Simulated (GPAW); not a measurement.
# SnS2 (Berndtite-2T) (P-3m1) in GPAW: notebook, part 2 of 2

GPAW 26.7.0.

## (3) Band structure, LDA, spin-orbit coupling, no magnetisation

Contents of run.py:

```python
import numpy as np
from ase.dft.bandgap import bandgap
from ase.io import write
from ase.spacegroup import crystal
from ase.units import GPa
from gpaw import GPAW, PW
from gpaw.spinorbit import soc_eigenstates

# Sn 1a
# S 2d
atoms = crystal(['Sn', 'S'],
                basis=[[0.0, 0.0, 0.0],
                       [0.6666666667, 0.3333333333, 0.75]],
                spacegroup=164, setting=1,  # P-3m1
                cellpar=[3.639, 3.639, 5.868, 90.0, 90.0, 120.0],
                primitive_cell=True)

calc = GPAW(mode=PW(600),
            xc='LDA',
            kpts={'size': (6, 6, 3), 'gamma': True},
            occupations={'name': 'fermi-dirac', 'width': 0.05},
            nbands=24,
            convergence={'density': 1e-05, 'energy': 1e-05},
            maxiter=150,
            txt='gpaw.txt')
atoms.calc = calc
energy = atoms.get_potential_energy()
forces = atoms.get_forces()
stress = atoms.get_stress()
calc.write('gs.gpw')
write('result.traj', atoms)
print(f'Energy: {energy:.6f} eV')
print('Forces (eV/A):')
print(forces.round(4))
print('Stress (GPa):', (stress / GPa).round(3))
print('Fermi level:', round(calc.get_fermi_level(), 4), 'eV')
print(f'Gap: {bandgap(calc)[0]:.4f} eV, direct: {bandgap(calc, direct=True)[0]:.4f} eV')

path = atoms.cell.bandpath('GMKGALHA,LM,KH', npoints=100, eps=1e-4)
bs_calc = calc.fixed_density(kpts=path, symmetry='off', nbands=38,
                             convergence={'bands': 'CBM+6.0', 'eigenstates': 1e-6}, txt='bands.txt')
bs = bs_calc.band_structure()
bs.write('bs.json')
print(f'Gap on the path: {bandgap(bs_calc)[0]:.4f} eV')

soc = soc_eigenstates(bs_calc, theta=0, phi=0)
np.savetxt('soc_bands.dat', soc.eigenvalues(), fmt='%.4f')
mesh = soc_eigenstates('gs.gpw', theta=0, phi=0)
np.savetxt('soc_mesh.dat', mesh.eigenvalues(), fmt='%.4f')
print('Fermi level with spin-orbit coupling:', round(mesh.fermi_level, 4), 'eV')
```

Potentials or basis: the program's PAW data sets (release 1.2.1) made for this functional, pw.

Command:

```
> OMP_NUM_THREADS=1 python run.py
```

It took 75 s on 1 thread of Intel Xeon Platinum 8488C (Sapphire Rapids), shared host; peak memory 0.41 GiB.

Results (log left out):

```yaml
Free_energy: -15.2978 eV
Pressure: -1.0 GPa
Largest_force: 0.057 eV/Å
Band_gap_on_the_k_mesh: 1.24 eV, indirect (least direct gap 1.72 eV)
Band_gap_along_the_path: 1.23 eV, indirect (least direct gap 1.72 eV)
```

Forces in eV/Å, atoms in the order of the input:
```
Sn   0.000  0.000  0.000
S    0.000  0.000  0.057
S    0.000  0.000 -0.057
```

Levels at the corners of the path, in eV from the valence-band top:
| point | band 23 | band 24 | band 25 | band 26 | band 27 | band 28 | band 29 | band 30 |
| --- | --- | --- | --- | --- | --- | --- | --- | --- |
| Γ | -0.37 | -0.37 | -0.01 | -0.01 | 1.71 | 1.71 | 3.38 | 3.38 |
| M | -1.12 | -1.12 | -0.32 | -0.32 | 1.56 | 1.56 | 4.22 | 4.22 |
| K | -1.50 | -1.50 | -1.49 | -1.49 | 1.84 | 1.84 | 6.67 | 6.67 |
| Γ | -0.37 | -0.37 | -0.01 | -0.01 | 1.71 | 1.71 | 3.38 | 3.38 |
| A | -0.27 | -0.27 | -0.22 | -0.22 | 2.94 | 2.94 | 3.44 | 3.44 |
| L | -0.80 | -0.80 | -0.68 | -0.68 | 1.32 | 1.32 | 4.43 | 4.43 |
| H | -0.38 | -0.38 | -0.37 | -0.37 | 2.94 | 2.94 | 5.01 | 5.01 |
| A | -0.27 | -0.27 | -0.22 | -0.22 | 2.94 | 2.94 | 3.44 | 3.44 |
| L | -0.80 | -0.80 | -0.68 | -0.68 | 1.32 | 1.32 | 4.43 | 4.43 |
| M | -1.12 | -1.12 | -0.32 | -0.32 | 1.56 | 1.56 | 4.22 | 4.22 |
| K | -1.50 | -1.50 | -1.49 | -1.49 | 1.84 | 1.84 | 6.67 | 6.67 |
| H | -0.38 | -0.38 | -0.37 | -0.37 | 2.94 | 2.94 | 5.01 | 5.01 |

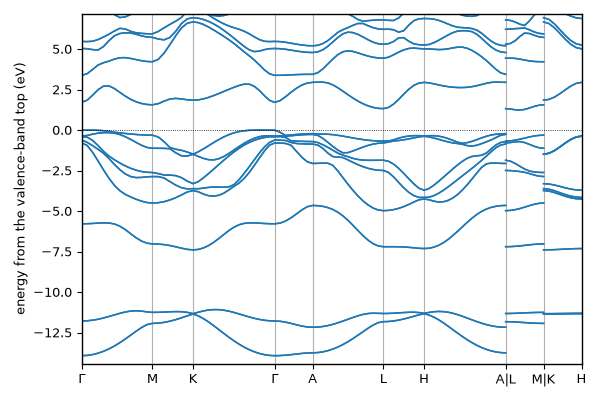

Bands along the path. Deeper bands lie below the picture.

Caveat: spin-orbit coupling was added after a scalar SCF, so levels and gaps hold it while energy, forces, pressure and moments don't; this program's spin-orbit splittings come out too wide for heavy elements.

## (4) Band structure, PBE, spin-orbit coupling, no magnetisation

run.py: that of step 3 with these lines changed.

```diff
@@ -2,4 +2,3 @@
 from ase.dft.bandgap import bandgap
-from ase.io import write
-from ase.spacegroup import crystal
+from ase.io import read, write
 from ase.units import GPa
@@ -8,13 +7,6 @@
 
-# Sn 1a
-# S 2d
-atoms = crystal(['Sn', 'S'],
-                basis=[[0.0, 0.0, 0.0],
-                       [0.6666666667, 0.3333333333, 0.75]],
-                spacegroup=164, setting=1,  # P-3m1
-                cellpar=[3.639, 3.639, 5.868, 90.0, 90.0, 120.0],
-                primitive_cell=True)
+atoms = read('SnS2.xyz')
 
 calc = GPAW(mode=PW(600),
-            xc='LDA',
+            xc='PBE',
             kpts={'size': (6, 6, 3), 'gamma': True},
@@ -38,3 +30,3 @@
 
-path = atoms.cell.bandpath('GMKGALHA,LM,KH', npoints=100, eps=1e-4)
+path = atoms.cell.bandpath('GMKGALHA,LM,KH', npoints=80, eps=1e-4)
 bs_calc = calc.fixed_density(kpts=path, symmetry='off', nbands=38,
@@ -45,5 +37,5 @@
 
-soc = soc_eigenstates(bs_calc, theta=0, phi=0)
+soc = soc_eigenstates(bs_calc, theta=54.7, phi=45)
 np.savetxt('soc_bands.dat', soc.eigenvalues(), fmt='%.4f')
-mesh = soc_eigenstates('gs.gpw', theta=0, phi=0)
+mesh = soc_eigenstates('gs.gpw', theta=54.7, phi=45)
 np.savetxt('soc_mesh.dat', mesh.eigenvalues(), fmt='%.4f')
```

Contents of SnS2.xyz:

```xyz
3
Lattice="3.6390000000 0.0000000000 0.0000000000 -1.8195000000 3.1514664444 0.0000000000 0.0000000000 0.0000000000 5.8680000000" Properties=species:S:1:pos:R:3 pbc="T T T"
Sn     0.0000000000      0.0000000000      0.0000000000
S      1.8195000002      1.0504888147      4.4010000000
S     -0.0000000002      2.1009776297      1.4670000000
```

Potentials or basis: GPAW PAW data sets (gpaw-data 1.2.1), pw.

Command:

```
> OMP_NUM_THREADS=1 python run.py
```

Run time: 60 s. Hardware: 1 thread of Intel Xeon Platinum 8488C (Sapphire Rapids), shared host; peak memory 0.37 GiB.

It converged, with:

* Free energy: -13.3362 eV
* Pressure: 4.0 GPa
* Largest force: 0.199 eV/Å
* Band gap on the k mesh: 1.43 eV, indirect (least direct gap 1.97 eV)
* Band gap along the path: 1.43 eV, indirect (least direct gap 1.95 eV)

Forces on the atoms (eV/Å):
```
Sn   0.000  0.000  0.000
S    0.000  0.000 -0.199
S    0.000  0.000  0.199
```

Stress tensor (GPa, compression positive):
```
4.14 0.00 0.00
0.00 4.14 0.00
0.00 0.00 3.77
```

Levels at the corners of the path, in eV from the valence-band top:
```csv
point,band 24,band 25,band 26,band 27,band 28,band 29
Γ,-0.37,-0.01,-0.01,1.96,1.96,3.59
M,-1.06,-0.32,-0.32,1.72,1.72,4.43
K,-1.44,-1.44,-1.44,2.04,2.04,6.82
Γ,-0.37,-0.01,-0.01,1.96,1.96,3.59
A,-0.28,-0.23,-0.23,3.12,3.12,3.66
L,-0.77,-0.67,-0.67,1.50,1.50,4.65
H,-0.38,-0.36,-0.36,3.08,3.08,5.22
A,-0.28,-0.23,-0.23,3.12,3.12,3.66
L,-0.77,-0.67,-0.67,1.50,1.50,4.65
M,-1.06,-0.32,-0.32,1.72,1.72,4.43
K,-1.44,-1.44,-1.44,2.04,2.04,6.82
H,-0.38,-0.36,-0.36,3.08,3.08,5.22
```

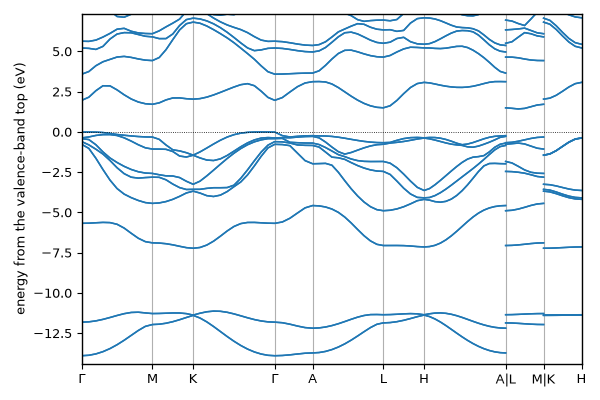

Bands along the path. Deeper bands lie below the picture.

Caveat: spin-orbit coupling was added after a scalar SCF, so levels and gaps hold it while energy, forces, pressure and moments don't; this program's spin-orbit splittings come out too wide for heavy elements; this functional lacks dispersion, which binds the layers, so the pressure and a relaxed spacing across them are unreliable.

## (5) The runs side by side

```tsv
level	potentials or basis	band points	spin axis theta (degrees)	spin axis phi (degrees)	gap on the mesh (eV)	pressure (GPa)	largest force (eV/Å)
BEEF-vdW	GPAW PAW data sets (gpaw-data 1.2.1), pw	80	54.7	45	1.57	-	0.27
LDA	the program's PAW data sets (release 1.2.1) made for this functional, pw	100	0	0	1.24	-1.0	0.06
PBE	GPAW PAW data sets (gpaw-data 1.2.1), pw	80	54.7	45	1.43	4.0	0.20
```

Alike in all rows: task band structure; spin SOC, no magnetisation; cell as given; k mesh 6 × 6 × 3; cutoff (eV) 600; smearing fermi-dirac 0.05 eV.

Caveats: spin-orbit coupling was added after a scalar SCF, so levels and gaps hold it while energy, forces, pressure and moments don't; this program's spin-orbit splittings come out too wide for heavy elements; the PAW data sets were made with another functional, which shifts forces and pressure a little (some runs); this functional lacks dispersion, which binds the layers, so the pressure and a relaxed spacing across them are unreliable (some runs).

Absolute energies hang on the potentials; compare differences alone.
